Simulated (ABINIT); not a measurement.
Au: workfunction calculation

System: Au (slab, 5 atoms in the cell).
Method: Kohn-Sham DFT of a periodic cell, PBE, JTH PAW PBE v2.0, no spin polarisation (ABINIT 10.8.3).

The structure derives from an entry of the Crystallography Open Database. The run did not end well.

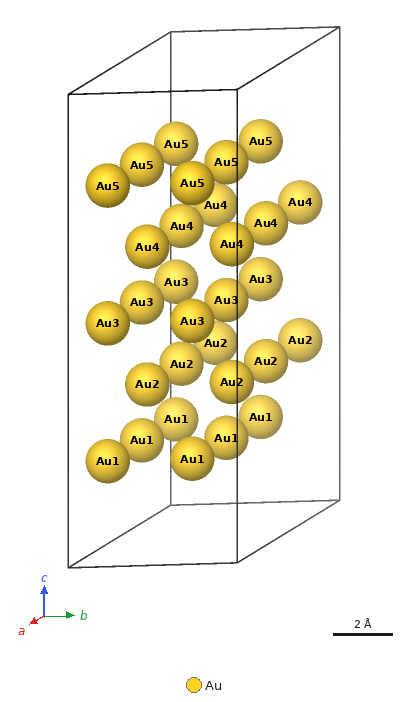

Fig. 1: The input geometry (spheres-only view of the 3 × 2 repeat of the cell, with the vacuum cut short, seen slightly off an axis; atoms are numbered from 1 in the order of the input). An atom can appear more than once, as a periodic image.

## What the run reported

| quantity | value |
| --- | --- |
| outcome | not converged |
| electrons treated | 55 |
| free energy | −4647.9487 eV |
| work function | 0.49 eV |
| Fermi energy | 2.649 eV |
| gap on the k-point mesh | none (metallic) |
| largest force (length of the vector) | 3.078 eV/Å |
| hardware | 4 threads of Arm Neoverse V2, 24 GiB of memory available, shared host |
| wall time | 4.8 min (CPU time 19 min) |
| peak memory | 0.76 GiB |

## Diagnosis

The run did not converge. Its last values aren't those of a finished run. Notes on the run: was not enough SCF cycles. Points of doubt noted for this run: absurd pressure.

## Input file
```
# Pseudopotentials
pp_dirpath "./"
pseudos "Au.GGA_PBE-JTH.xml"

# Structure
acell 3*1.0 Angstrom
rprim
     2.8999984105     0.0000000000     0.0000000000
    -1.4499992052     2.5114722944     0.0000000000
     0.0000000000     0.0000000000    24.7600000000
ntypat 1
znucl 79
natom 5
typat 1 1 1 1 1
xcart
     2.7401013788     1.5819982690    14.1729459347
     0.0000000001     3.1639965370    18.7838776788
     2.7401013788     1.5819982690    23.3948094229
     0.0000000001     3.1639965370    28.0057411670
     2.7401013788     1.5819982690    32.6166729110
chkprim 0
chksymtnons 0
tolsym 1.0e-6

# Plane-wave basis
ecut 20.0
pawecutdg 40.0
pawxcdev 0

# k points
kptopt 1
ngkpt 11 11 1
nshiftk 1
shiftk 0.0 0.0 0.0

# Exchange and correlation
ixc 11

# Bands and occupations
nband 33
occopt 3
tsmear 0.05 eV

# SCF cycle
nstep 120
tolvrs 1.0e-9
iprcel 45

# Output
iomode 3
prtwf 0
prteig 0
prtebands 0
enunit 2
prtden 1
prtvha 1
prtvclmb 1
prtpot 1
```

Launched with:
```bash
mpirun --bind-to none -np 4 abinit run.abi > log 2>&1
```

## Log
```
.Version 10.8.3 of ABINIT
 Symmetries : space group P-6 m 2 (#187); Bravais hP (primitive hexag.)
================================================================================
 Values of the parameters that define the memory need of the present run
     intxc =       0    ionmov =       0      iscf =      17    lmnmax =      18
     lnmax =       6     mgfft =     192  mpssoang =       3    mqgrid =   13322
     natom =       5  nloc_mem =       2    nspden =       1   nspinor =       1
    nsppol =       1      nsym =      12    n1xccc =       1    ntypat =       1
    occopt =       3   xclevel =       2
       mpw =        5289          nfft =      110592          nkpt =          16
Pmy_natom=         2
 PAW method is used; the additional fine FFT grid is defined by:
   mgfftf=       270    nfftf =    276480
 For the susceptibility and dielectric matrices, or tddft :
   mgfft =       120  nbnd_in_blk=     6    nfft =     27000     npw =       181
================================================================================
================================================================================

--------------------------------------------------------------------------------
------------- Echo of variables that govern the present computation ------------
--------------------------------------------------------------------------------
 -outvars: echo values of preprocessed input variables --------
            acell      1.8897261259E+00  1.8897261259E+00  1.8897261259E+00 Bohr
              amu      1.96966540E+02
          chkprim           0
      chksymtnons           0
           diemix      1.00000000E+00
             ecut      2.00000000E+01 Hartree
           enunit           2
           iprcel          45
              ixc          11
         kptrlatt       11    0    0      0   11    0      0    0    1
          kptrlen      6.02822304E+01
            natom           5
            nband          33
            ngfft          24      24     192
          ngfftdg          32      32     270
             nkpt          16
            nstep         120
             nsym          12
           ntypat           1
           occopt           3
        pawecutdg      4.00000000E+01 Hartree
         pawxcdev           0
        prtebands           0
           prteig           0
           prtpot           1
         prtvclmb           1
           prtvha           1
            prtwf           0
            rprim      2.8999984105E+00  0.0000000000E+00  0.0000000000E+00
                      -1.4499992052E+00  2.5114722944E+00  0.0000000000E+00
                       0.0000000000E+00  0.0000000000E+00  2.4760000000E+01
          spgroup         187
           tolsym      1.00000000E-06
           tolvrs      1.00000000E-09
           tsmear      1.83746611E-03 Hartree
            typat      1  1  1  1  1
           useylm           1
           xangst      1.4499992042E+00  8.3715743107E-01  7.4999999949E+00
                      -9.9218109144E-10  1.6743148625E+00  9.9399999932E+00
                       1.4499992042E+00  8.3715743107E-01  1.2379999992E+01
                      -9.9218109144E-10  1.6743148625E+00  1.4819999990E+01
                       1.4499992042E+00  8.3715743107E-01  1.7259999988E+01
            xcart      2.7401013788E+00  1.5819982690E+00  1.4172945935E+01
                      -1.8749505301E-09  3.1639965387E+00  1.8783877679E+01
                       2.7401013788E+00  1.5819982690E+00  2.3394809423E+01
                      -1.8749505301E-09  3.1639965387E+00  2.8005741167E+01
                       2.7401013788E+00  1.5819982690E+00  3.2616672911E+01
             xred      6.6666666624E-01  3.3333333318E-01  3.0290791579E-01
                       3.3333333290E-01  6.6666666651E-01  4.0145395772E-01
                       6.6666666624E-01  3.3333333318E-01  4.9999999966E-01
                       3.3333333290E-01  6.6666666651E-01  5.9854604160E-01
                       6.6666666624E-01  3.3333333318E-01  6.9709208353E-01
            znucl       79.00000

================================================================================

 chkinp: Checking input parameters for consistency.

================================================================================
== DATASET  1 ==================================================================

--- !DatasetInfo
iteration_state: {dtset: 1, }
dimensions: {natom: 5, nkpt: 16, mband: 33, nsppol: 1, nspinor: 1, nspden: 1, mpw: 5289, }
cutoff_energies: {ecut:  20.0, pawecutdg:  40.0, }
electrons: {nelect:   5.50000000E+01, charge:   0.00000000E+00, occopt:   3.00000000E+00, tsmear:   1.83746611E-03, }
meta: {optdriver: 0, ionmov: 0, optcell: 0, iscf: 17, paral_kgb: 0, }
...

 Exchange-correlation functional for the present dataset will be:
  GGA: Perdew-Burke-Ernzerhof functional - ixc=11
  J.P.Perdew, K.Burke, M.Ernzerhof, PRL 77, 3865 (1996)

 Real(R)+Recip(G) space primitive vectors, cartesian coordinates (Bohr,Bohr^-1):
 R(1)=  5.4802028  0.0000000  0.0000000  G(1)=  0.1824750  0.1053520  0.0000000
 R(2)= -2.7401014  4.7459948  0.0000000  G(2)=  0.0000000  0.2107040  0.0000000
 R(3)=  0.0000000  0.0000000 46.7896189  G(3)=  0.0000000  0.0000000  0.0213723
 Unit cell volume ucvol=  1.2169518E+03 bohr^3
 Angles (23,13,12)=  9.00000000E+01  9.00000000E+01  1.20000000E+02 degrees

 Coarse grid specifications (used for wave-functions):

 getcut: wavevector=  0.0000  0.0000  0.0000  ngfft=  24  24 192
         ecut(hartree)=     20.000   => boxcut(ratio)=   2.03832

 Fine grid specifications (used for densities):

 getcut: wavevector=  0.0000  0.0000  0.0000  ngfft=  32  32 270
         ecut(hartree)=     40.000   => boxcut(ratio)=   2.02684

--- Pseudopotential description ------------------------------------------------
- pspini: atom type   1  psp file is ./Au.GGA_PBE-JTH.xml
 Pseudopotential format is: paw10
 basis_size (lnmax)=  6 (lmn_size= 18), orbitals=   0   0   1   1   2   2
 Spheres core radius: rc_sph= 2.50869560
 Shapefunction is SIN type: shapef(r)=[sin(pi*r/rshp)/(pi*r/rshp)]**2
 Radius for shape functions =  2.26305713
 Compensation charge density is not taken into account in XC energy/potential

   9.68031423E+03                                ecore*ucvol(ha*bohr**3)
--------------------------------------------------------------------------------

================================================================================

--- !BeginCycle
iteration_state: {dtset: 1, }
solver: {iscf: 17, nstep: 120, nline: 4, wfoptalg: 10, }
tolerances: {tolvrs: 1.00E-09, }
...

     iter   Etot(hartree)      deltaE(h)  residm     nres2
 ETOT  1  -170.39364889356    -1.704E+02 1.111E-01 3.823E+01
 ETOT  2  -171.37142396115    -9.778E-01 7.016E-03 1.211E+02
 ETOT  3  -170.75199593597     6.194E-01 1.512E-02 3.202E+01
 ETOT  4  -170.83466688886    -8.267E-02 1.920E-03 1.174E+01
 ETOT  5  -170.87116938033    -3.650E-02 3.498E-03 1.504E+01
 ETOT  6  -170.81156193107     5.961E-02 7.623E-03 1.391E+01
 ETOT  7  -170.79792510881     1.364E-02 6.452E-03 1.217E+01
 ETOT  8  -170.80285065842    -4.926E-03 5.031E-03 1.159E+01
 ETOT  9  -170.77957033910     2.328E-02 2.705E-03 1.094E+01
 ETOT 10  -170.77135930999     8.211E-03 4.450E-04 9.349E+00
[... 100 further cycles ...]
 ETOT  111  -170.76922158979    -3.707E-03 3.674E-04 3.028E-01
 ETOT  112  -170.77372721530    -4.506E-03 2.140E-04 1.562E-01
 ETOT  113  -170.77313618212     5.910E-04 5.601E-05 1.707E-01
 ETOT  114  -170.77314393889    -7.757E-06 3.034E-04 2.061E-01
 ETOT  115  -170.80151841584    -2.837E-02 8.908E-03 8.979E-01
 ETOT  116  -170.80941688036    -7.898E-03 3.594E-03 1.272E+00
 ETOT  117  -170.78379257682     2.562E-02 1.667E-02 3.594E-01
 ETOT  118  -170.81155152869    -2.776E-02 1.764E-03 4.255E-01
 ETOT  119  -170.79817140703     1.338E-02 3.898E-04 5.676E-01
 ETOT  120  -170.80896358530    -1.079E-02 5.067E-03 9.162E-01

 Cartesian components of stress tensor (hartree/bohr^3)
  sigma(1 1)= -2.92392106E-02  sigma(3 2)=  0.00000000E+00
  sigma(2 2)= -2.92392106E-02  sigma(3 1)=  0.00000000E+00
  sigma(3 3)= -2.80153527E-02  sigma(2 1)=  4.51979182E-13

 scprqt:  WARNING -
  nstep=  120 was not enough SCF cycles to converge;
  density residual=  9.162E-01 exceeds tolvrs=  1.000E-09

--- !ResultsGS
iteration_state: {dtset: 1, }
comment   : Summary of ground state results
lattice_vectors:
- [  5.4802028,   0.0000000,   0.0000000, ]
- [ -2.7401014,   4.7459948,   0.0000000, ]
- [  0.0000000,   0.0000000,  46.7896189, ]
lattice_lengths: [   5.48020,    5.48020,   46.78962, ]
lattice_angles: [ 90.000,  90.000, 120.000, ] # degrees, (23, 13, 12)
lattice_volume:   1.2169518E+03
convergence: {deltae: -1.079E-02, res2:  9.162E-01, residm:  5.067E-03, diffor: null, }
etotal    :  -1.70808964E+02
entropy   :   0.00000000E+00
fermie    :   9.73522284E-02
cartesian_stress_tensor: # hartree/bohr^3
- [ -2.92392106E-02,   4.51979182E-13,   0.00000000E+00, ]
- [  4.51979182E-13,  -2.92392106E-02,   0.00000000E+00, ]
- [  0.00000000E+00,   0.00000000E+00,  -2.80153527E-02, ]
pressure_GPa:   8.4824E+02
xred      :
- [  6.6667E-01,   3.3333E-01,   3.0291E-01, Au]
- [  3.3333E-01,   6.6667E-01,   4.0145E-01, Au]
- [  6.6667E-01,   3.3333E-01,   5.0000E-01, Au]
- [  3.3333E-01,   6.6667E-01,   5.9855E-01, Au]
- [  6.6667E-01,   3.3333E-01,   6.9709E-01, Au]
cartesian_forces: # hartree/bohr
- [  2.51566304E-27,   1.30717686E-26,   2.72234963E-02, ]
- [  2.51566304E-27,  -1.59766061E-26,  -5.98630533E-02, ]
- [  2.51566304E-27,  -1.59766061E-26,  -0.00000000E+00, ]
- [  1.50939782E-26,  -8.71451240E-27,   5.98630533E-02, ]
- [ -2.26409674E-26,   2.75959559E-26,  -2.72234963E-02, ]
force_length_stats: {min:   1.61734505E-26, max:   5.98630533E-02, mean:   3.48346198E-02, }
...

 Integrated electronic density in atomic spheres:
 ------------------------------------------------
 Atom  Sphere_radius  Integrated_density
    1        2.50870          9.50288085
    2        2.50870          9.32962137
    3        2.50870          9.19091517
    4        2.50870          9.32962137
    5        2.50870          9.50288084

================================================================================

 ----iterations are completed or convergence reached----

 Mean square residual over all n,k,spin=   15.846E-05; max=  50.668E-04
 reduced coordinates (array xred) for    5 atoms
       0.666666666235      0.333333333177      0.302907915788
       0.333333332902      0.666666666511      0.401453957724
       0.666666666235      0.333333333177      0.499999999660
       0.333333332902      0.666666666511      0.598546041597
       0.666666666235      0.333333333177      0.697092083533
 rms dE/dt=  1.1236E+00; max dE/dt=  2.8010E+00; dE/dt below (all hartree)
    1       0.000000000000     -0.000000000000     -1.273777016097
    2       0.000000000000      0.000000000000      2.800969446547
    3       0.000000000000      0.000000000000      0.000000000000
    4      -0.000000000000      0.000000000000     -2.800969446547
    5       0.000000000000     -0.000000000000      1.273777016097

 cartesian coordinates (angstrom) at end:
    1      1.44999920424115     0.83715743107486     7.49999999491547
    2     -0.00000000099218     1.67431486254152     9.93999999324063
    3      1.44999920424115     0.83715743107486    12.37999999159225
    4     -0.00000000099218     1.67431486254152    14.81999998994386
    5      1.44999920424115     0.83715743107486    17.25999998826903

 cartesian forces (hartree/bohr) at end:
    1      0.00000000000000     0.00000000000000     0.02722349629375
    2      0.00000000000000    -0.00000000000000    -0.05986305325293
    3      0.00000000000000    -0.00000000000000    -0.00000000000000
    4      0.00000000000000    -0.00000000000000     0.05986305325293
    5     -0.00000000000000     0.00000000000000    -0.02722349629375
 frms,max,avg= 2.4013063E-02 5.9863053E-02   0.000E+00  0.000E+00  0.000E+00 h/b

 cartesian forces (eV/Angstrom) at end:
    1      0.00000000000000     0.00000000000000     1.39988846430830
    2      0.00000000000000    -0.00000000000000    -3.07828196579862
    3      0.00000000000000    -0.00000000000000    -0.00000000000000
    4      0.00000000000000    -0.00000000000000     3.07828196579862
    5     -0.00000000000000     0.00000000000000    -1.39988846430830
 frms,max,avg= 1.2348013E+00 3.0782820E+00   0.000E+00  0.000E+00  0.000E+00 e/A
 length scales=  1.889726125908  1.889726125908  1.889726125908 bohr
              =  1.000000000000  1.000000000000  1.000000000000 angstroms
 Fermi (or HOMO) energy (hartree) =   0.09735   Average Vxc (hartree)=  -0.23649
 Eigenvalues (hartree) for nkpt=  16  k points:
 kpt#   1, nband= 33, wtk=  0.00826, kpt=  0.0000  0.0000  0.0000 (reduced coord)
  -0.22695   -0.21502   -0.16725   -0.15205   -0.13395   -0.07424   -0.07424   -0.06647
  -0.06363   -0.05484   -0.05484   -0.05051   -0.05051   -0.04194   -0.03244   -0.03244
  -0.02487   -0.02487   -0.01191   -0.01191   -0.01121   -0.00524   -0.00524    0.01602
   0.01603    0.02951    0.02951    0.04707    0.04707    0.04893    0.06932    0.08997
   0.14913
      occupation numbers for kpt#   1
   2.00000    2.00000    2.00000    2.00000    2.00000    2.00000    2.00000    2.00000
   2.00000    2.00000    2.00000    2.00000    2.00000    2.00000    2.00000    2.00000
   2.00000    2.00000    2.00000    2.00000    2.00000    2.00000    2.00000    2.00000
   2.00000    2.00000    2.00000    2.00000    2.00000    2.00000    2.00000    1.96467
   0.00000
 prteigrs : prtvol=0 or 1, do not print more k-points.

 Fermi (or HOMO) energy (eV) =   2.64909   Average Vxc (eV)=  -6.43515
 Eigenvalues (   eV  ) for nkpt=  16  k points:
 kpt#   1, nband= 33, wtk=  0.00826, kpt=  0.0000  0.0000  0.0000 (reduced coord)
  -6.17558   -5.85092   -4.55109   -4.13755   -3.64504   -2.02020   -2.02020   -1.80884
  -1.73156   -1.49233   -1.49233   -1.37454   -1.37454   -1.14123   -0.88277   -0.88277
  -0.67680   -0.67680   -0.32401   -0.32400   -0.30501   -0.14262   -0.14261    0.43605
   0.43607    0.80313    0.80314    1.28075    1.28075    1.33156    1.88622    2.44818
   4.05812
 prteigrs : prtvol=0 or 1, do not print more k-points.

--- !EnergyTerms
iteration_state     : {dtset: 1, }
comment             : Components of total free energy in Hartree
kinetic             :  4.58880104108821E+01
hartree             :  7.64605159453253E+02
xc                  : -1.48910755229323E+01
Ewald energy        :  5.84697447634268E+02
psp_core            :  7.95455815835044E+00
local_psp           : -1.57082731259284E+03
PAW spherical_terms :  1.16325581193139E+01
internal            : -1.70940654339702E+02
'-kT*entropy'       : -4.92612485207572E-04
total_energy        : -1.70941146952188E+02
total_energy_eV     : -4.65154557504697E+03
...

--- !EnergyTermsDC
iteration_state     : {dtset: 1, }
comment             : '"Double-counting" decomposition of free energy'
band_energy         : -1.96779614215289E+00
Ewald energy        :  5.84697447634268E+02
psp_core            :  7.95455815835044E+00
xc_dc               : -7.61829888092937E+02
PAW spherical_terms :  3.37207469660152E-01
internal            : -1.70808470972812E+02
'-kT*entropy'       : -4.92612485207572E-04
total_energy_dc     : -1.70808963585297E+02
total_energy_dc_eV  : -4.64794868239521E+03
...

--- !EnergyTermsWithPAWCore
iteration_state     : {dtset: 1, }
comment             : 'Components of total free energy, including PAW core contributions'
Total energy        : -9.50601071790847E+04
Total energy DC     : -9.50599749957178E+04
Total energy (eV)   : -2.58671729303443E+06
Total energy DC (eV): -2.58671369614177E+06
...

 Cartesian components of stress tensor (hartree/bohr^3)
  sigma(1 1)= -2.92392106E-02  sigma(3 2)=  0.00000000E+00
  sigma(2 2)= -2.92392106E-02  sigma(3 1)=  0.00000000E+00
  sigma(3 3)= -2.80153527E-02  sigma(2 1)=  4.51979182E-13

-Cartesian components of stress tensor (GPa)         [Pressure=  8.4824E+02 GPa]
- sigma(1 1)= -8.60247275E+02  sigma(3 2)=  0.00000000E+00
- sigma(2 2)= -8.60247275E+02  sigma(3 1)=  0.00000000E+00
- sigma(3 3)= -8.24240132E+02  sigma(2 1)=  1.32976866E-08

== END DATASET(S) ==============================================================
================================================================================

 -outvars: echo values of variables after computation  --------
            acell      1.8897261259E+00  1.8897261259E+00  1.8897261259E+00 Bohr
           etotal     -1.7080896359E+02
            fcart      2.5156630407E-27  1.3071768604E-26  2.7223496294E-02
                       2.5156630407E-27 -1.5976606071E-26 -5.9863053253E-02
                       2.5156630407E-27 -1.5976606071E-26 -0.0000000000E+00
                       1.5093978244E-26 -8.7145124029E-27  5.9863053253E-02
                      -2.2640967367E-26  2.7595955942E-26 -2.7223496294E-02
            rprim      2.8999984105E+00  0.0000000000E+00  0.0000000000E+00
                      -1.4499992052E+00  2.5114722944E+00  0.0000000000E+00
                       0.0000000000E+00  0.0000000000E+00  2.4760000000E+01
           strten     -2.9239210563E-02 -2.9239210564E-02 -2.8015352659E-02
                       0.0000000000E+00  0.0000000000E+00  4.5197918224E-13
           xangst      1.4499992042E+00  8.3715743107E-01  7.4999999949E+00
                      -9.9218109144E-10  1.6743148625E+00  9.9399999932E+00
                       1.4499992042E+00  8.3715743107E-01  1.2379999992E+01
                      -9.9218109144E-10  1.6743148625E+00  1.4819999990E+01
                       1.4499992042E+00  8.3715743107E-01  1.7259999988E+01
             xred      6.6666666624E-01  3.3333333318E-01  3.0290791579E-01
                       3.3333333290E-01  6.6666666651E-01  4.0145395772E-01
                       6.6666666624E-01  3.3333333318E-01  4.9999999966E-01
                       3.3333333290E-01  6.6666666651E-01  5.9854604160E-01
                       6.6666666624E-01  3.3333333318E-01  6.9709208353E-01
 Calculation completed.
```
